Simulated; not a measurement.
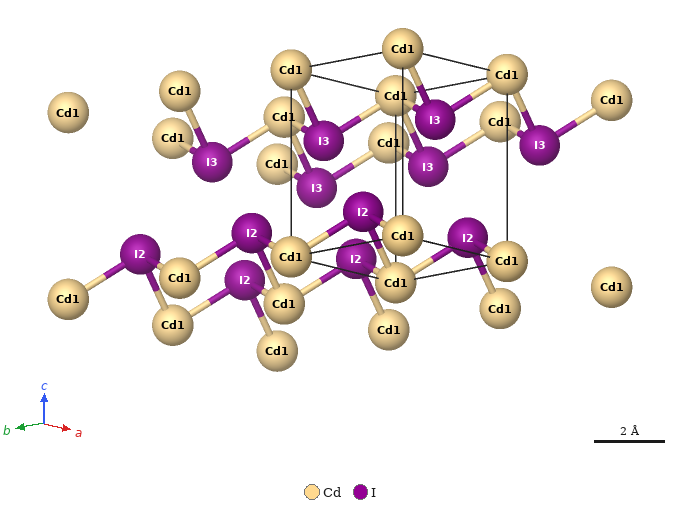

*The structure as given in the input (ball-and-stick view of the cell of the calculation, repeated 2 × 3 × 1, seen at an oblique angle; atoms are numbered from 1 in the order of the input).*

Near neighbours in the crystal (not all of them lie inside the picture): Cd has 6 I at 2.52 Å; I has 3 Cd at 2.52 Å.

## Geometry relaxation, with input and output: CdI₂ (part 1 of 2)

System: CdI₂ (P-3m1, 3 atoms in the cell).
Method: DFT, PBEsol, PAW with the program's default frozen-core files, scalar-relativistic, no spin polarisation.

The structure derives from an entry of the Crystallography Open Database. Its volume is 0.60 times that of the source entry. It belongs to a series of runs on one base structure; here: shape and atoms relaxed at 0.6 of the volume. Figures and captions count atoms from 1; the log counts them from 0 in places.

Output:
```
Engine: dft, aarch64-unknown-linux-gnu
Pseudopotentials: kind: paw
Pseudopotential: Cd, paw, valence charge 20, recommended cutoff 420 eV (normal), Cd.paw
Pseudopotential: I, paw, valence charge 17, recommended cutoff 420 eV (normal), I.paw
Functional definition: PBEsol
  exchange = pbesol_x
  correlation = pbesol_c
Crystal: 3 atoms, lattice volume = 64.194 Å³
Basis set: ecut = 420 eV, 1237 PW (Γ), exchange–correlation on 48×48×80 points (8 copies of the dense FFT grid, shifted against one another)
Bands: 33, of which v1, the nominal top of the filled ones, is band 27 counted from 1 (26 counted from 0)
Symmetry: 12 space group operations
Space group: P-3m1 (ITA 164), of the structure as read, at distance tolerance 4.0e-5 Å
k-points: 35 of 256
Non-local potential: Cd, projectors of the file, l = 0: 3, l = 1: 2, l = 2: 2, l = 3: 1
Non-local potential: I, projectors of the file, l = 0: 2, l = 1: 2, l = 2: 2, l = 3: 2
PAW form: soft (Blöchl's): semilocal exchange-correlation on the pseudo side does not see the compensation charge
PAW frozen core: Cd, regenerated for the run's functional, and the local potential with it (the file was generated under x = pbe(κ = 0.804, μ = 0.2195149727645171), c = pbe(β = 0.06672455060314922))
PAW frozen core: I, regenerated for the run's functional, and the local potential with it (the file was generated under x = pbe(κ = 0.804, μ = 0.2195149727645171), c = pbe(β = 0.06672455060314922))
PAW one-centre angular grid: Cd, 590 points (default); XC on 64 Gauss nodes
PAW one-centre angular grid: I, 590 points (default); XC on 64 Gauss nodes
Initial density: superposition of atomic densities (neutral atoms: chi_scale 0, normalization atom), corrected by the library's trained network
Initial wavefunctions: pseudopotential atomic-orbital guess
Functional: x = pbesol(κ = 0.804, μ = 0.12345679012345678), c = pbesol(β = 0.046)
SCF iter   1: F=—  HF=-23045.587717 eV  |F-HF|=—  |Δ(HF+E_count)|=         —  Δρ=6.38e-3  dr2=2.42e-2  ethr=1.77e-3  ⟨swp⟩=8.5  Hψ=5614  notcnv=0  defer=3
preconditioner: auto → Resta (q_TF=auto, 2.651 Å⁻¹)  ε∞=3.9  [insulator: Δε(μ)=1.894 eV  Ē_g=13.766 eV  σ=0.030 eV  W_gap=1.00  n_scr=22 (ndim 8)  ℏωp=23.6 eV  f_vac=0.017  D(μ)=0.00/eV (n_scr^D=0)  ε∞_Penn≈3.9]
SCF iter   2: F=—  HF=-23045.580322 eV  |F-HF|=—  |Δ(HF+E_count)|=   7.40e-3  Δρ=1.82e-3  dr2=2.23e-3  ethr=4.48e-5  ⟨swp⟩=2.1  Hψ=2175  notcnv=0  defer=57
SCF iter   3: F=—  HF=-23045.579912 eV  |F-HF|=—  |Δ(HF+E_count)|=   4.10e-4  Δρ=7.31e-4  dr2=2.72e-4  ethr=4.12e-6  ⟨swp⟩=2.0  Hψ=1491  notcnv=0  defer=57
SCF iter   4: F=—  HF=-23045.579915 eV  |F-HF|=—  |Δ(HF+E_count)|=   2.92e-6  Δρ=1.56e-4  dr2=1.69e-5  ethr=5.03e-7  ⟨swp⟩=2.0  Hψ=1512  notcnv=0  defer=57
SCF iter   5: F=—  HF=-23045.579926 eV  |F-HF|=—  |Δ(HF+E_count)|=   1.11e-5  Δρ=4.42e-5  dr2=1.53e-6  ethr=3.12e-8  ⟨swp⟩=2.0  Hψ=1305  notcnv=0  defer=57
SCF iter   6: F=-23045.579927 eV  HF=-23045.579927 eV  |F-HF|=1.60e-8  |Δ(HF+E_count)|=   6.04e-7  Δρ=1.20e-5  dr2=7.84e-8  ethr=1.85e-10  ⟨swp⟩=7.0  Hψ=7205  notcnv=0
SCF 1 converged in 6 iterations: F = -23045.579927 eV  dr2 = 7.84e-8
  greatest PAW one-centre occupation: 1.000 electrons in one spin orbital (limit 2), on the Cd atom at site 0 (counted from 0), in its partial waves of l = 0
relax step   1: F+E_penalty+E_count = -23045.57992698 eV  Δ(F+E_penalty+E_count) = +0.000e0 eV  max|allowed force component| = 6.323e0 eV/Å  Δτ_max = 0.0000 Å  P = +59.401 GPa  Ω = 64.194 Å³  fix = [volume]  reactions: volume +59.401 GPa  (6 SCF iters, dr2 threshold 1.00e-7 eV, accepted)
Initial density: handed on by an earlier stage of this run
Initial wavefunctions: those handed on with the density
iter 1 solved again at ethr=7.60e-4 eV; its pass at ethr=3.10e-3 eV (dr2=4.10e-1 eV) is discarded
SCF iter   1: F=—  HF=-23047.263482 eV  |F-HF|=—  |Δ(HF+E_count)|=         —  Δρ=1.73e-2  dr2=4.26e-1  ethr=7.60e-4  ⟨swp⟩=1.3  Hψ=6288  notcnv=0
preconditioner: auto → Resta (q_TF=auto, 2.651 Å⁻¹)  ε∞=4.1  [insulator: Δε(μ)=0.881 eV  Ē_g=13.408 eV  σ=0.030 eV  W_gap=1.00  n_scr=22 (ndim 8)  ℏωp=23.6 eV  f_vac=0.003  D(μ)=0.00/eV (n_scr^D=0)  ε∞_Penn≈4.1]
SCF iter   2: F=—  HF=-23047.166357 eV  |F-HF|=—  |Δ(HF+E_count)|=   9.71e-2  Δρ=5.57e-3  dr2=3.35e-2  ethr=7.60e-4  ⟨swp⟩=3.7  Hψ=2138  notcnv=0
SCF iter   3: F=—  HF=-23047.160167 eV  |F-HF|=—  |Δ(HF+E_count)|=   6.19e-3  Δρ=2.19e-3  dr2=2.22e-3  ethr=6.20e-5  ⟨swp⟩=3.8  Hψ=2375  notcnv=0  defer=9
SCF iter   4: F=—  HF=-23047.160662 eV  |F-HF|=—  |Δ(HF+E_count)|=   4.95e-4  Δρ=6.00e-4  dr2=1.92e-4  ethr=4.11e-6  ⟨swp⟩=2.0  Hψ=1602  notcnv=0  defer=9
SCF iter   5: F=—  HF=-23047.160619 eV  |F-HF|=—  |Δ(HF+E_count)|=   4.29e-5  Δρ=1.63e-4  dr2=1.36e-5  ethr=3.56e-7  ⟨swp⟩=2.0  Hψ=2046  notcnv=0  defer=9
SCF iter   6: F=—  HF=-23047.160624 eV  |F-HF|=—  |Δ(HF+E_count)|=   4.83e-6  Δρ=6.64e-5  dr2=1.89e-6  ethr=2.51e-8  ⟨swp⟩=2.0  Hψ=2051  notcnv=0  defer=9
SCF iter   7: F=-23047.160625 eV  HF=-23047.160625 eV  |F-HF|=2.16e-8  |Δ(HF+E_count)|=   7.47e-7  Δρ=1.07e-5  dr2=5.07e-8  ethr=5.56e-10  ⟨swp⟩=9.1  Hψ=7319  notcnv=0
SCF 2 converged in 7 iterations: F = -23047.160625 eV  dr2 = 5.07e-8
relax step   2: F+E_penalty+E_count = -23047.16062454 eV  Δ(F+E_penalty+E_count) = -1.581e0 eV  max|allowed force component| = 1.658e0 eV/Å  Δτ_max = 0.1996 Å  P = +43.914 GPa  Ω = 64.194 Å³  energy of the carried Pulay correction = +6.947e-18 eV  fix = [volume]  reactions: volume +43.914 GPa  (7 SCF iters, dr2 threshold 3.00e-7 eV, accepted)
Basis set: ecut = 420 eV, 1275 PW (Γ), exchange–correlation on 48×48×80 points (8 copies of the dense FFT grid, shifted against one another)
iter 1 solved again at ethr=1.79e-4 eV; its pass at ethr=3.10e-3 eV (dr2=9.64e-2 eV) is discarded
SCF iter   1: F=—  HF=-23047.363392 eV  |F-HF|=—  |Δ(HF+E_count)|=         —  Δρ=8.04e-3  dr2=9.97e-2  ethr=1.79e-4  ⟨swp⟩=1.9  Hψ=7032  notcnv=0
preconditioner: auto → Resta (q_TF=auto, 2.651 Å⁻¹)  ε∞=4.3  [insulator: Δε(μ)=0.110 eV  Ē_g=13.070 eV  σ=0.030 eV  W_gap=0.70  n_scr=22 (ndim 8)  ℏωp=23.6 eV  f_vac=0.002  D(μ)=0.23/eV (n_scr^D=0)  ε∞_Penn≈4.3]
SCF iter   2: F=—  HF=-23047.341712 eV  |F-HF|=—  |Δ(HF+E_count)|=   2.17e-2  Δρ=3.24e-3  dr2=8.30e-3  ethr=1.79e-4  ⟨swp⟩=3.3  Hψ=1848  notcnv=0
SCF iter   3: F=—  HF=-23047.340089 eV  |F-HF|=—  |Δ(HF+E_count)|=   1.62e-3  Δρ=1.26e-3  dr2=6.29e-4  ethr=1.54e-5  ⟨swp⟩=2.6  Hψ=2154  notcnv=0  defer=4
SCF iter   4: F=—  HF=-23047.340047 eV  |F-HF|=—  |Δ(HF+E_count)|=   4.28e-5  Δρ=2.28e-4  dr2=3.35e-5  ethr=1.17e-6  ⟨swp⟩=2.0  Hψ=1595  notcnv=0  defer=4
SCF iter   5: F=—  HF=-23047.340046 eV  |F-HF|=—  |Δ(HF+E_count)|=   1.96e-7  Δρ=8.20e-5  dr2=3.36e-6  ethr=6.20e-8  ⟨swp⟩=2.0  Hψ=2059  notcnv=0  defer=4
SCF iter   6: F=-23047.340047 eV  HF=-23047.340047 eV  |F-HF|=1.03e-8  |Δ(HF+E_count)|=   5.09e-7  Δρ=2.38e-5  dr2=2.67e-7  ethr=5.56e-10  ⟨swp⟩=7.0  Hψ=7739  notcnv=0
SCF 3 converged in 6 iterations: F = -23047.340047 eV  dr2 = 2.67e-7
relax step   3: F+E_penalty+E_count = -23047.34004695 eV  Δ(F+E_penalty+E_count) = -1.794e-1 eV  max|allowed force component| = 2.672e-2 eV/Å  Δτ_max = 0.0813 Å  P = +38.686 GPa  Ω = 64.194 Å³  energy of the carried Pulay correction = +6.252e-16 eV  fix = [volume]  reactions: volume +38.686 GPa  (6 SCF iters, dr2 threshold 3.00e-7 eV, accepted)
iter 1 solved again at ethr=1.58e-8 eV; its pass at ethr=3.10e-3 eV (dr2=8.53e-6 eV) is discarded
SCF iter   1: F=—  HF=-23047.340134 eV  |F-HF|=—  |Δ(HF+E_count)|=         —  Δρ=1.14e-4  dr2=8.63e-6  ethr=1.58e-8  ⟨swp⟩=3.1  Hψ=6442  notcnv=0
preconditioner: auto → Resta (q_TF=auto, 2.651 Å⁻¹)  ε∞=4.3  [insulator: Δε(μ)=0.111 eV  Ē_g=13.029 eV  σ=0.030 eV  W_gap=0.70  n_scr=22 (ndim 8)  ℏωp=23.6 eV  f_vac=0.002  D(μ)=0.22/eV (n_scr^D=0)  ε∞_Penn≈4.3]
SCF iter   2: F=—  HF=-23047.340138 eV  |F-HF|=—  |Δ(HF+E_count)|=   3.90e-6  Δρ=6.18e-5  dr2=1.80e-6  ethr=1.58e-8  ⟨swp⟩=2.1  Hψ=1243  notcnv=0
SCF iter   3: F=—  HF=-23047.340138 eV  |F-HF|=—  |Δ(HF+E_count)|=   2.47e-7  Δρ=1.51e-5  dr2=1.66e-7  ethr=3.34e-9  ⟨swp⟩=2.5  Hψ=1838  notcnv=0
SCF iter   4: F=-23047.340138 eV  HF=-23047.340138 eV  |F-HF|=3.13e-10  |Δ(HF+E_count)|=   2.63e-8  Δρ=3.78e-6  dr2=7.84e-9  ethr=8.26e-11  ⟨swp⟩=8.0  Hψ=6691  notcnv=0
SCF 4 converged in 4 iterations: F = -23047.340138 eV  dr2 = 7.84e-9
relax step   4: F+E_penalty+E_count = -23047.34013759 eV  Δ(F+E_penalty+E_count) = -9.064e-5 eV  max|allowed force component| = 4.230e-4 eV/Å  Δτ_max = 0.0009 Å  P = +38.647 GPa  Ω = 64.194 Å³  energy of the carried Pulay correction = +8.406e-16 eV  fix = [volume]  reactions: volume +38.647 GPa  (4 SCF iters, dr2 threshold 4.46e-8 eV, accepted)
Basis set: ecut = 420 eV, 1275 PW (Γ), exchange–correlation on 48×48×90 points (8 copies of the dense FFT grid, shifted against one another)
Initial wavefunctions: pseudopotential atomic-orbital guess (no wavefunctions were taken with the density)
iter 1 solved again at ethr=2.15e-7 eV; its pass at ethr=3.10e-3 eV (dr2=1.16e-4 eV) is discarded
SCF iter   1: F=—  HF=-23047.339517 eV  |F-HF|=—  |Δ(HF+E_count)|=         —  Δρ=7.35e-4  dr2=7.88e-6  ethr=2.15e-7  ⟨swp⟩=3.0  Hψ=8460  notcnv=0
preconditioner: auto → Resta (q_TF=auto, 2.651 Å⁻¹)  ε∞=4.3  [insulator: Δε(μ)=0.111 eV  Ē_g=13.030 eV  σ=0.030 eV  W_gap=0.70  n_scr=22 (ndim 8)  ℏωp=23.6 eV  f_vac=0.002  D(μ)=0.23/eV (n_scr^D=0)  ε∞_Penn≈4.3]
SCF iter   2: F=—  HF=-23047.339944 eV  |F-HF|=—  |Δ(HF+E_count)|=   4.27e-4  Δρ=3.72e-4  dr2=2.03e-6  ethr=1.46e-8  ⟨swp⟩=1.8  Hψ=1198  notcnv=0
SCF iter   3: F=—  HF=-23047.340093 eV  |F-HF|=—  |Δ(HF+E_count)|=   1.49e-4  Δρ=4.02e-6  dr2=4.65e-9  ethr=3.75e-9  ⟨swp⟩=1.5  Hψ=1184  notcnv=0
SCF iter   4: F=-23047.340093 eV  HF=-23047.340093 eV  |F-HF|=6.55e-11  |Δ(HF+E_count)|=   2.26e-9  Δρ=7.63e-7  dr2=2.97e-10  ethr=3.04e-12  ⟨swp⟩=8.7  Hψ=6812  notcnv=0
SCF 5 converged in 4 iterations: F = -23047.340093 eV  dr2 = 2.97e-10
relax step   5: F+E_penalty+E_count = -23047.34009310 eV  Δ(F+E_penalty+E_count) = +4.450e-5 eV  max|allowed force component| = 5.416e-4 eV/Å  Δτ_max = 0.0000 Å  P = +38.640 GPa  Ω = 64.194 Å³  fix = [volume]  reactions: volume +38.640 GPa  stress off target by 2.27e-2 GPa on what of the cell is left free  SCF on the basis re-selected at this cell (its energy is not comparable with the rows above)  (4 SCF iters)
```

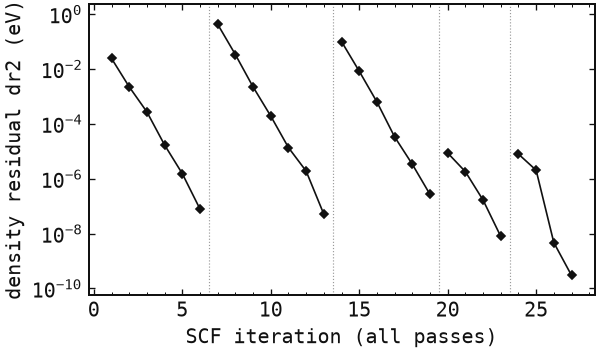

*Convergence of the self-consistent field: density residual dr2 against the SCF iteration. The dotted lines part the SCF passes of the relaxation: geometry steps, rejected trials and re-solves on a re-selected basis.*

The 5 passes take 4 to 7 iterations each, 27 in all.

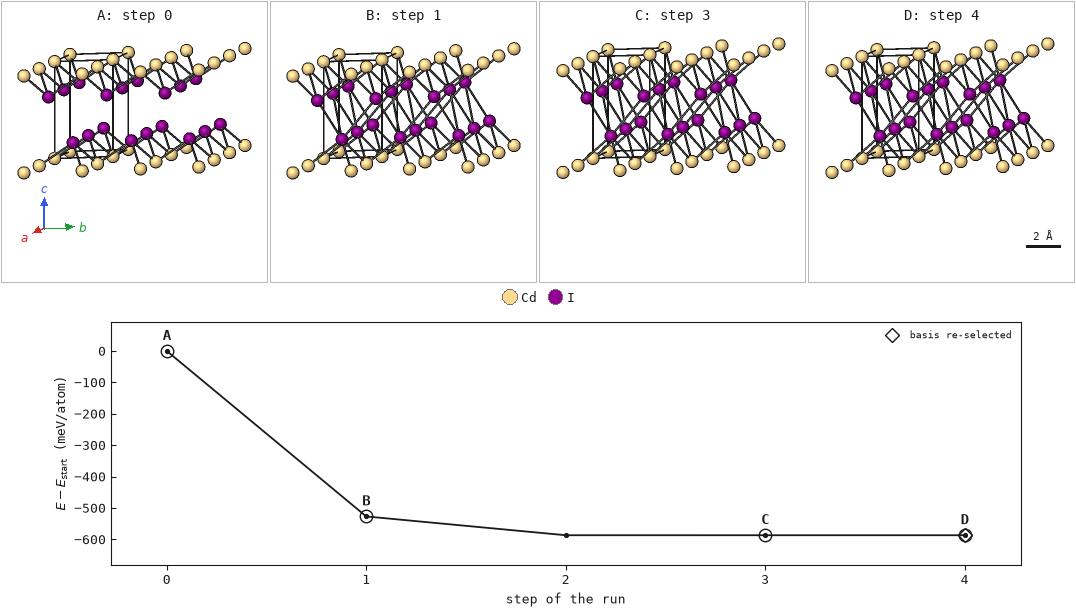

*Frames of the relaxation (ball-and-stick view of the cell of the calculation, repeated 3 × 3 × 1, seen slightly off an axis) above the curves, on which the letters mark them (the first geometry is step 0 here and step 1 in the log).*

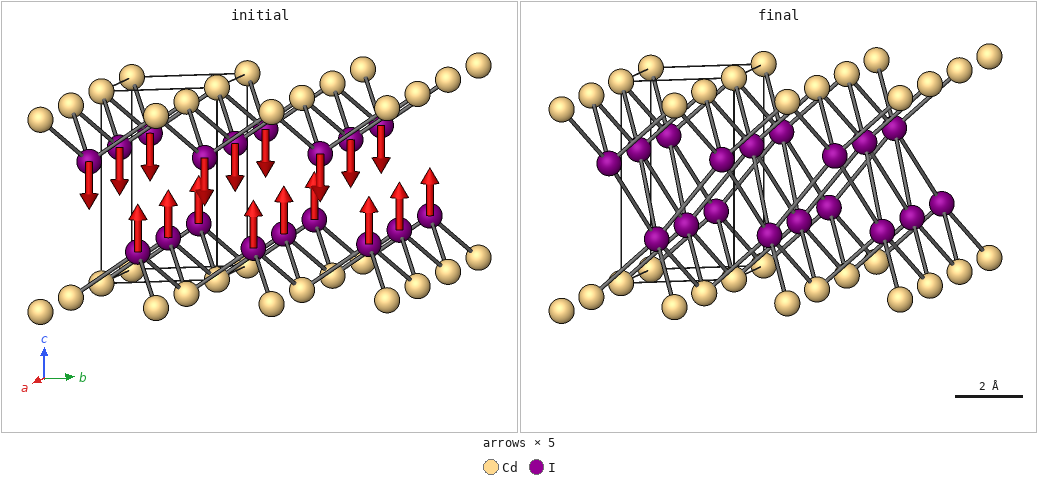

*Before (left) and after (right) the relaxation, at one scale (ball-and-stick view of the cell of the calculation, repeated 3 × 3 × 1, seen slightly off an axis). The red arrows give the displacements (without the part carried along by the change of the cell), magnified 5 times.*

The energy falls by 587 meV per atom in 3 geometry steps. The largest force component goes from 6.3 to 0.00054 eV/Å. The pressure goes from 59.40 to 38.64 GPa. The largest moves relative to the cell, 0.29 Å, are those of I2 and I3. Cd stays in place. The drawn cell changes at constant volume: a = b 3.580 → 3.495 Å (−2.4 %), c 5.785 → 6.067 Å (+4.9 %). Among the contacts that change: I2–I3 3.563 → 3.179 Å, Cd1–I2 2.520 → 2.708 Å. Among the angles that change: I2–Cd1–I2 90.5° → 80.4°, Cd1–I3–Cd1 90.5° → 80.4°, I2–Cd1–I3 89.5° → 99.6°. The space group stays P-3m1 (No. 164). A last SCF at the same geometry on a re-selected plane-wave basis shifts the energy by +0.0 meV per atom. (Atoms are counted from 1 in the order of the input.)

```
basis re-selected at this cell: Δ(F+E_penalty+E_count) = +4.450e-5 eV, ΔP = -0.007 GPa vs the last step (what re-selecting the basis moved, of the pressure what is left beyond the Pulay correction that the steps carried, after the strain that the cell walked since its last selection, with what the two solves' SCF thresholds leave and, on support functions, any second-order correction that the steps lacked; it is no measure of the basis error at this ecutwfc). The dense FFT grid was sized anew with the basis: this SCF ran on 24×24×45 points, the steps before it on 24×24×40, so part of this shift can come from that change (see relax.cell in the input reference). This SCF's stress stands 2.27e-2 GPa from its target on what of the cell is left free (relax.cell.stress_tol is 3.70e-1 GPa) and its largest allowed force component is 5.42e-4 eV/Å (relax.f_tol is 1.00e-2 eV/Å): within both
SCF converged after 4 iterations
Free energy (F): -23047.340093 eV
Harris-Foulkes:  -23047.340093 eV  (|F-HF|=6.55e-11)
Internal energy: -23047.339353 eV  (E = F + TS)
E sigma→0 (E₀):  -23047.339723 eV
Entropy (-TS):   -0.000740 eV (-0.247 meV/atom)
Fermi energy:    16.336161 eV
```

The run behind this (3 atoms in its input) took 19 s (wall time) on one thread of Arm Neoverse V1, with a peak memory of 0.38 GiB. Launch command: `dft run input.yaml --threads 1 --pin off --max-ram 3072MiB --backend cpu --events-out ev --progress --plain --runs-dir out`. The host was shared, and the program was a development build.
